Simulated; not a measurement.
**Geometry relaxation of Zn17GaO18 (charge +1) (part 1 of 2)**

- system: Zn17GaO18 (defect cell, 36 atoms in the cell, total charge +1)
- method: DFT PBEsol, scalar-relativistic, plane waves, PAW, no spin polarisation

The structure derives from a Materials Project entry. It belongs to a series of runs on one base structure; here: Ga_Zn, charge +1, atoms relaxed at the host's cell.

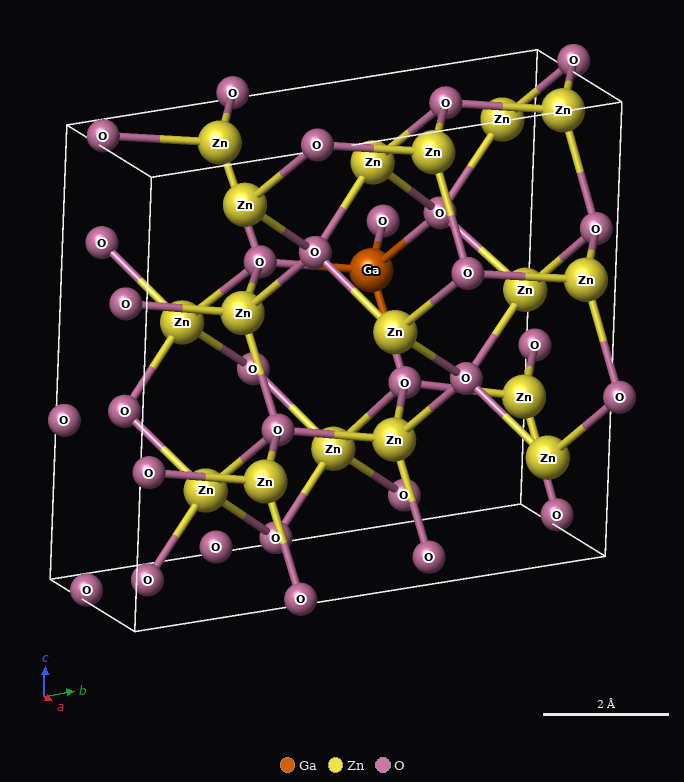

Fig. 1: The structure as given in the input (ball-and-stick view of the cell of the calculation, seen slightly off an axis). An atom can appear more than once, as a periodic image. Near neighbours in the periodic cell (some may lie outside the picture): Ga has 4 O at 1.88 Å; Zn has 4 O at 1.96 to 2.03 Å; O has 1 Ga at 1.88 Å and 3 Zn at 2.02 to 2.03 Å; O has 4 Zn at 1.96 to 1.98 Å.

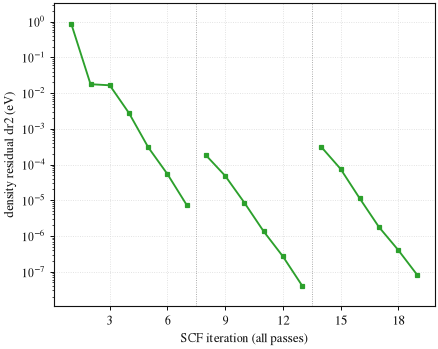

Fig. 2: Convergence of the self-consistent field: density residual dr2 against the SCF iteration. The dotted lines part the SCF passes of the relaxation: geometry steps, rejected trials and re-solves on a re-selected basis. The passes take 7, 6 and 6 iterations.

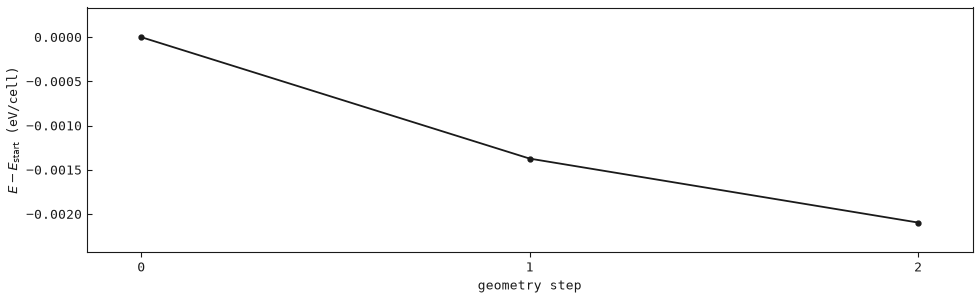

Fig. 3: Progress of the relaxation, step by step (the first geometry is step 0 here and step 1 in the log). The energy falls by 2.1 meV per cell of the calculation in 2 geometry steps. The largest force component goes from 0.086 to 0.0048 eV/Å. The atom that moves furthest is O19 (0.005 Å). By element the largest moves are O 0.005 Å, Zn 0.003 Å, Ga 0.001 Å. The lattice vectors keep their values. Distances before and after: Zn10–O28 2.027 → 2.032 Å. (Atoms are counted from 1 in the order of the input.)

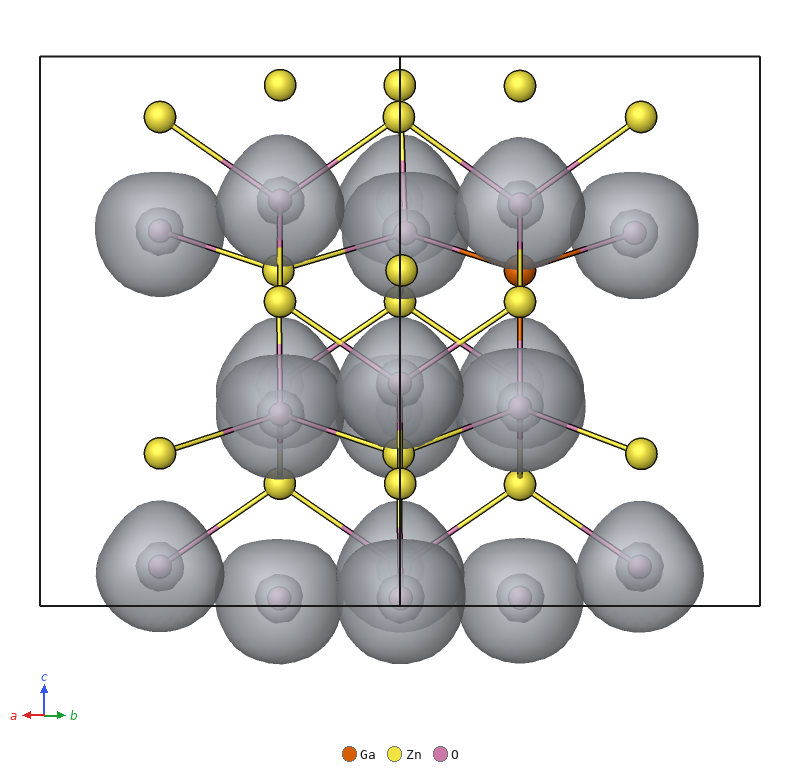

Fig. 4: Isosurface of the ELF at 0.65 (grey), seen along [110]. Core shells and regions of very low density are left out. Sticks mark near contacts. The outline is the calculation cell. Values along the shortest contacts: Ga–O (1.88 Å): the ELF is about 0.40 at the midpoint. Zn–O (1.96 Å): the ELF is about 0.25 at the midpoint. In a PAW calculation such maps are meaningful between the atoms, not at the nuclei.

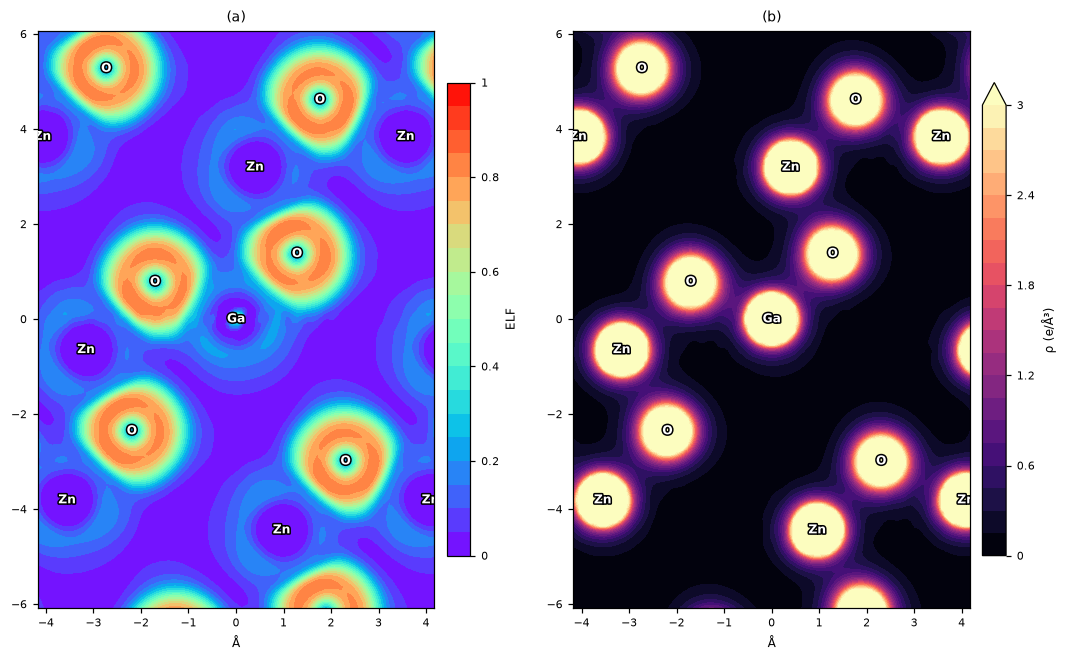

Fig. 5: (a) ELF; (b) valence charge density (pseudo) on the (011̄) plane of the calculation cell. The section cuts through Ga, Zn and O sites. Ga–O (1.88 Å): ρ at the midpoint is about 0.78 e/Å³; the ELF is about 0.40 at the midpoint. Zn–O (1.99 Å): ρ is about 0.59 e/Å³ halfway; the ELF is about 0.25 at the midpoint. Zn–O (2.02 Å): ρ is about 0.54 e/Å³ halfway; the ELF is about 0.20 at the midpoint. Away from the nuclei the density in this plane falls to 0.003 e/Å³ at its lowest.

The input that produced these results follows, with the program's output.

Input
```yaml
crystal:
  lattice:
    - [0.0, 5.5954191282, 5.213936246]
    - [-4.8457751099, -2.7977095641, 5.213936246]
    - [4.8457751098, -2.7977095642, 5.213936246]
  atoms:
    - { symbol: Ga, position: [0.2775816693, 0.6109150027, 0.6109150027] }
    - { symbol: Zn, position: [0.6141401186, 0.6108786197, 0.2769448675] }
    - { symbol: Zn, position: [0.2775452864, 0.2769448675, 0.9474734519] }
    - { symbol: Zn, position: [0.2775452864, 0.9474734519, 0.2769448675] }
    - { symbol: Zn, position: [0.6141401186, 0.2769448675, 0.6108786197] }
    - { symbol: Zn, position: [0.9436115342, 0.6108786197, 0.9474734519] }
    - { symbol: Zn, position: [0.9444943325, 0.2778276658, 0.2778276658] }
    - { symbol: Zn, position: [0.6128158088, 0.9461491421, 0.9461491421] }
    - { symbol: Zn, position: [0.9436115342, 0.9474734519, 0.6108786197] }
    - { symbol: Zn, position: [0.221043177, 0.5543765103, 0.2211243814] }
    - { symbol: Zn, position: [0.5566976704, 0.5538921136, 0.8900310037] }
    - { symbol: Zn, position: [0.221043177, 0.2211243814, 0.5543765103] }
    - { symbol: Zn, position: [0.2205587803, 0.8900310037, 0.8900310037] }
    - { symbol: Zn, position: [0.5565106624, 0.2226933852, 0.2226933852] }
    - { symbol: Zn, position: [0.8877910481, 0.5543765103, 0.5543765103] }
    - { symbol: Zn, position: [0.8893600519, 0.2226933852, 0.8898439957] }
    - { symbol: Zn, position: [0.5566976704, 0.8900310037, 0.5538921136] }
    - { symbol: Zn, position: [0.8893600519, 0.8898439957, 0.2226933852] }
    - { symbol: O, position: [0.3979595991, 0.7312929324, 0.7312929324] }
    - { symbol: O, position: [0.7378385385, 0.7375695338, 0.4046933055] }
    - { symbol: O, position: [0.4042362005, 0.4046933055, 0.0711718718] }
    - { symbol: O, position: [0.4042362005, 0.0711718718, 0.4046933055] }
    - { symbol: O, position: [0.7378385385, 0.4046933055, 0.7375695338] }
    - { symbol: O, position: [0.0713599722, 0.7375695338, 0.0711718718] }
    - { symbol: O, position: [0.0713405375, 0.4046738708, 0.4046738708] }
    - { symbol: O, position: [0.7383059587, 0.0716392921, 0.0716392921] }
    - { symbol: O, position: [0.0713599722, 0.0711718718, 0.7375695338] }
    - { symbol: O, position: [0.3456440575, 0.6789773908, 0.3602836161] }
    - { symbol: O, position: [0.6808326877, 0.6824382518, 0.014166021] }
    - { symbol: O, position: [0.3456440575, 0.3602836161, 0.6789773908] }
    - { symbol: O, position: [0.3491049184, 0.014166021, 0.014166021] }
    - { symbol: O, position: [0.681811101, 0.3493416891, 0.3493416891] }
    - { symbol: O, position: [0.0269502827, 0.6789773908, 0.6789773908] }
    - { symbol: O, position: [0.0160083558, 0.3493416891, 0.0151444343] }
    - { symbol: O, position: [0.6808326877, 0.014166021, 0.6824382518] }
    - { symbol: O, position: [0.0160083558, 0.0151444343, 0.3493416891] }
  host:
    lattice:
      - [3.2305167399, 0.0, 0.0]
      - [-1.6152583699, 2.7977095641, 0.0]
      - [0.0, 0.0, 5.213936246]
    atoms:
      - { symbol: Zn, position: [0.6666666667, 0.3333333333, 0.5006385768] }
      - { symbol: Zn, position: [0.3333333333, 0.6666666667, 0.0006385768] }
      - { symbol: O, position: [0.6666666667, 0.3333333333, 0.8796714232] }
      - { symbol: O, position: [0.3333333333, 0.6666666667, 0.3796714232] }
total_charge: 1
basis:
  ecutwfc: 420
  xc_grid: 2
kpoints:
  mp_grid: { grid: [2, 2, 2], shift: [0.5, 0.5, 0.5] }
hamiltonian:
  xc: pbesol
scf:
  occupations: { method: gaussian, width: 0.02 }
output:
  forces: true
  stress: false
  eigenvalues: true
  charged_corrections:
    defect_position: [0.27799064, 0.61132397, 0.61132397]
    epsilon: [[10.1303, 0.0, 0.0], [0.0, 10.1303, 0.0], [0.0, 0.0, 10.993]]
  write_density: true
  write_potential: true
  elf: true
  volumetric_format: npy
relax:
  adjacent_minimum: "off"
  f_tol: 0.03
  max_steps: 40
```

Command:
```bash
dft run input.yaml --threads 8 --pin off --max-ram 16384MiB --backend cpu --events-out ev --progress --plain --runs-dir out
```

Log
```
Engine: dft, aarch64-unknown-linux-gnu
Pseudopotentials: kind: paw
Pseudopotential: Ga, paw, valence charge 13, recommended cutoff 420 eV (normal), Ga.paw
Pseudopotential: Zn, paw, valence charge 12, recommended cutoff 420 eV (normal), Zn.paw
Pseudopotential: O, paw, valence charge 6, recommended cutoff 420 eV (normal), O.paw
Functional definition: PBEsol
  exchange = pbesol_x
  correlation = pbesol_c
Crystal: 36 atoms, lattice volume = 424.114 Å³
Basis set: ecut = 420 eV, 8291 PW (Γ), exchange–correlation on 108×108×108 points (8 copies of the dense FFT grid, shifted against one another)
Bands: 198, of which v1, the nominal top of the filled ones, is band 162 counted from 1 (161 counted from 0)
Symmetry: 6 space group operations
Space group: R3m (ITA 160), of the structure as read, at distance tolerance 7.5e-5 Å
k-points: 2 of 8 (time reversal used)
Non-local potential: Ga, projectors of the file, l = 0: 2, l = 1: 2, l = 2: 3, l = 3: 1
Non-local potential: Zn, projectors of the file, l = 0: 2, l = 1: 2, l = 2: 3, l = 3: 1
Non-local potential: O, projectors of the file, l = 0: 2, l = 1: 2, l = 2: 1
PAW form: soft (Blöchl's): semilocal exchange-correlation on the pseudo side does not see the compensation charge
PAW frozen core: Ga, regenerated for the run's functional, and the local potential with it (the file was generated under x = pbe(κ = 0.804, μ = 0.2195149727645171), c = pbe(β = 0.06672455060314922))
PAW frozen core: Zn, regenerated for the run's functional, and the local potential with it (the file was generated under x = pbe(κ = 0.804, μ = 0.2195149727645171), c = pbe(β = 0.06672455060314922))
PAW frozen core: O, regenerated for the run's functional, and the local potential with it (the file was generated under x = pbe(κ = 0.804, μ = 0.2195149727645171), c = pbe(β = 0.06672455060314922))
PAW one-centre angular grid: Ga, 590 points (default); XC on 64 Gauss nodes
PAW one-centre angular grid: Zn, 590 points (default); XC on 64 Gauss nodes
PAW one-centre angular grid: O, 110 points (default); XC on 64 Gauss nodes
Initial density: superposition of atomic densities (neutral atoms scaled as one to the charged cell's electrons: chi_scale 0, normalization atom), corrected by the library's trained network
Initial wavefunctions: pseudopotential atomic-orbital guess
Functional: x = pbesol(κ = 0.804, μ = 0.12345679012345678), c = pbesol(β = 0.046)
SCF iter   1: F=—  HF=-69630.395976 eV  |F-HF|=—  |Δ(HF+E_count)|=         —  Δρ=1.62e-2  dr2=8.62e-1  ethr=1.77e-3  ⟨swp⟩=5.5  Hψ=1372  notcnv=0  defer=4
preconditioner: auto → Resta (q_TF=auto, 2.609 Å⁻¹)  ε∞=7.2  [insulator: Δε(μ)=1.980 eV  Ē_g=12.984 eV  σ=0.020 eV  W_gap=1.00  n_scr=130 (ndim 8)  ℏωp=32.5 eV  f_vac=0.031  D(μ)=0.00/eV (n_scr^D=0)  ε∞_Penn≈7.2]
SCF iter   2: F=—  HF=-69630.166556 eV  |F-HF|=—  |Δ(HF+E_count)|=   2.29e-1  Δρ=2.61e-3  dr2=1.77e-2  ethr=2.66e-4  ⟨swp⟩=3.0  Hψ=729  notcnv=0  defer=59
SCF iter   3: F=—  HF=-69630.143667 eV  |F-HF|=—  |Δ(HF+E_count)|=   2.29e-2  Δρ=2.07e-3  dr2=1.65e-2  ethr=5.46e-6  ⟨swp⟩=2.0  Hψ=638  notcnv=0  defer=59
SCF iter   4: F=—  HF=-69630.142206 eV  |F-HF|=—  |Δ(HF+E_count)|=   1.46e-3  Δρ=8.29e-4  dr2=2.75e-3  ethr=5.09e-6  ⟨swp⟩=2.0  Hψ=621  notcnv=0  defer=59
SCF iter   5: F=—  HF=-69630.143206 eV  |F-HF|=—  |Δ(HF+E_count)|=   1.00e-3  Δρ=3.64e-4  dr2=3.03e-4  ethr=8.48e-7  ⟨swp⟩=2.0  Hψ=641  notcnv=0  defer=59
SCF iter   6: F=—  HF=-69630.143698 eV  |F-HF|=—  |Δ(HF+E_count)|=   4.92e-4  Δρ=1.22e-4  dr2=5.38e-5  ethr=9.34e-8  ⟨swp⟩=2.0  Hψ=633  notcnv=0  defer=59
SCF iter   7: F=-69630.143704 eV  HF=-69630.143703 eV  |F-HF|=4.29e-7  |Δ(HF+E_count)|=   5.09e-6  Δρ=3.54e-5  dr2=7.37e-6  ethr=6.94e-9  ⟨swp⟩=17.5  Hψ=4757  notcnv=0
SCF 1 converged in 7 iterations: F = -69630.143704 eV  dr2 = 7.37e-6
  greatest PAW one-centre occupation: 0.996 electrons in one spin orbital (limit 2), on the Ga atom at site 0 (counted from 0), in its partial waves of l = 2
relax step   1: F+E_penalty+E_count = -69630.14370376 eV  Δ(F+E_penalty+E_count) = +0.000e0 eV  max|allowed force component| = 8.650e-2 eV/Å  Δτ_max = 0.0000 Å  (7 SCF iters, dr2 threshold 2.25e-5 eV, accepted)
Initial density: handed on by an earlier stage of this run
Initial wavefunctions: those handed on with the density
iter 1 solved again at ethr=5.43e-8 eV; its pass at ethr=3.10e-3 eV (dr2=1.76e-4 eV) is discarded
SCF iter   1: F=—  HF=-69630.145850 eV  |F-HF|=—  |Δ(HF+E_count)|=         —  Δρ=2.70e-4  dr2=1.82e-4  ethr=5.43e-8  ⟨swp⟩=2.0  Hψ=953  notcnv=0  defer=59
preconditioner: auto → Resta (q_TF=auto, 2.609 Å⁻¹)  ε∞=7.4  [insulator: Δε(μ)=1.942 eV  Ē_g=12.809 eV  σ=0.020 eV  W_gap=1.00  n_scr=130 (ndim 8)  ℏωp=32.5 eV  f_vac=0.032  D(μ)=0.00/eV (n_scr^D=0)  ε∞_Penn≈7.4]
SCF iter   2: F=—  HF=-69630.145777 eV  |F-HF|=—  |Δ(HF+E_count)|=   7.31e-5  Δρ=1.35e-4  dr2=4.83e-5  ethr=5.43e-8  ⟨swp⟩=2.5  Hψ=625  notcnv=0  defer=59
SCF iter   3: F=—  HF=-69630.145078 eV  |F-HF|=—  |Δ(HF+E_count)|=   6.99e-4  Δρ=3.96e-5  dr2=8.53e-6  ethr=1.49e-8  ⟨swp⟩=2.0  Hψ=656  notcnv=0  defer=59
SCF iter   4: F=—  HF=-69630.145077 eV  |F-HF|=—  |Δ(HF+E_count)|=   1.29e-6  Δρ=1.30e-5  dr2=1.35e-6  ethr=2.63e-9  ⟨swp⟩=2.0  Hψ=661  notcnv=0  defer=59
SCF iter   5: F=—  HF=-69630.145077 eV  |F-HF|=—  |Δ(HF+E_count)|=   7.49e-8  Δρ=9.62e-6  dr2=2.69e-7  ethr=4.16e-10  ⟨swp⟩=2.0  Hψ=660  notcnv=0  defer=59
SCF iter   6: F=-69630.145077 eV  HF=-69630.145077 eV  |F-HF|=1.46e-8  |Δ(HF+E_count)|=   1.25e-7  Δρ=2.58e-6  dr2=4.09e-8  ethr=3.09e-11  ⟨swp⟩=13.0  Hψ=3026  notcnv=0
SCF 2 converged in 6 iterations: F = -69630.145077 eV  dr2 = 4.09e-8
relax step   2: F+E_penalty+E_count = -69630.14507661 eV  Δ(F+E_penalty+E_count) = -1.373e-3 eV  max|allowed force component| = 5.092e-2 eV/Å  Δτ_max = 0.0025 Å  (6 SCF iters, accepted)
SCF iter   1: F=—  HF=-69630.146632 eV  |F-HF|=—  |Δ(HF+E_count)|=         —  Δρ=3.65e-4  dr2=3.10e-4  ethr=1.02e-6  ⟨swp⟩=2.0  Hψ=809  notcnv=0  defer=59
preconditioner: auto → Resta (q_TF=auto, 2.609 Å⁻¹)  ε∞=7.4  [insulator: Δε(μ)=1.947 eV  Ē_g=12.810 eV  σ=0.020 eV  W_gap=1.00  n_scr=130 (ndim 8)  ℏωp=32.5 eV  f_vac=0.032  D(μ)=0.00/eV (n_scr^D=0)  ε∞_Penn≈7.4]
SCF iter   2: F=—  HF=-69630.146526 eV  |F-HF|=—  |Δ(HF+E_count)|=   1.07e-4  Δρ=1.79e-4  dr2=7.55e-5  ethr=9.58e-8  ⟨swp⟩=2.0  Hψ=748  notcnv=0  defer=59
SCF iter   3: F=—  HF=-69630.145802 eV  |F-HF|=—  |Δ(HF+E_count)|=   7.24e-4  Δρ=4.61e-5  dr2=1.12e-5  ethr=2.33e-8  ⟨swp⟩=2.0  Hψ=651  notcnv=0  defer=59
SCF iter   4: F=—  HF=-69630.145800 eV  |F-HF|=—  |Δ(HF+E_count)|=   1.73e-6  Δρ=1.38e-5  dr2=1.77e-6  ethr=3.47e-9  ⟨swp⟩=2.0  Hψ=661  notcnv=0  defer=59
SCF iter   5: F=—  HF=-69630.145800 eV  |F-HF|=—  |Δ(HF+E_count)|=   1.22e-7  Δρ=9.52e-6  dr2=4.04e-7  ethr=5.45e-10  ⟨swp⟩=2.0  Hψ=638  notcnv=0  defer=59
SCF iter   6: F=-69630.145800 eV  HF=-69630.145800 eV  |F-HF|=6.08e-8  |Δ(HF+E_count)|=   1.51e-7  Δρ=3.51e-6  dr2=7.95e-8  ethr=3.09e-11  ⟨swp⟩=13.5  Hψ=2999  notcnv=0
SCF 3 converged in 6 iterations: F = -69630.145800 eV  dr2 = 7.95e-8
relax step   3: F+E_penalty+E_count = -69630.14580003 eV  Δ(F+E_penalty+E_count) = -7.234e-4 eV  max|allowed force component| = 4.800e-3 eV/Å  Δτ_max = 0.0024 Å  (6 SCF iters, accepted)
SCF converged after 6 iterations
Free energy (F): -69630.145800 eV
Harris-Foulkes:  -69630.145800 eV  (|F-HF|=6.08e-8)
Internal energy: -69630.145800 eV  (E = F + TS)
E sigma→0 (E₀):  -69630.145800 eV
Fermi energy:    8.100269 eV
--- Per-component energies (eV) ---
  E_band       = 502.655032
  E_kinetic    = 5468.240273
  E_local      = -36025.471560  (includes V_loc(G=0)·N_el)
  E_nonlocal   = 11850.184787
  E_hartree    = 14860.577121
  E_xc         = -3657.842348
  E_vxc        = -2598.455742  (∫ρ·V_xc dr)
  E_paw        = -35211.521692  (= ΣΔE_a)
  E_vpaw       = -7913.011260  (= ΣTr[D̂ρ^β])
  E_aug_tail   = 0.037768  (compensation charges beyond the density's cutoff)
  E_ewald      = -26929.403344
  E_core_change = 15.053194  (= ΣΔE_core)
  E_smearing   = -0.000000  (= −TS)
  E_closure    = -0.000000  (closes the sum)
  E_deformation_potential = 14.358984  (in the stress; not in F)
  Σ components = -69630.145800   (vs F -69630.145800, Δ=0.00e0)
```

The PBEsol relaxation behind this (36 atoms in its input) needed 18 s of wall time on 8 threads of Arm Neoverse V1, with a peak memory of 1.2 GiB. The machine was shared with other jobs. The program was a development build.
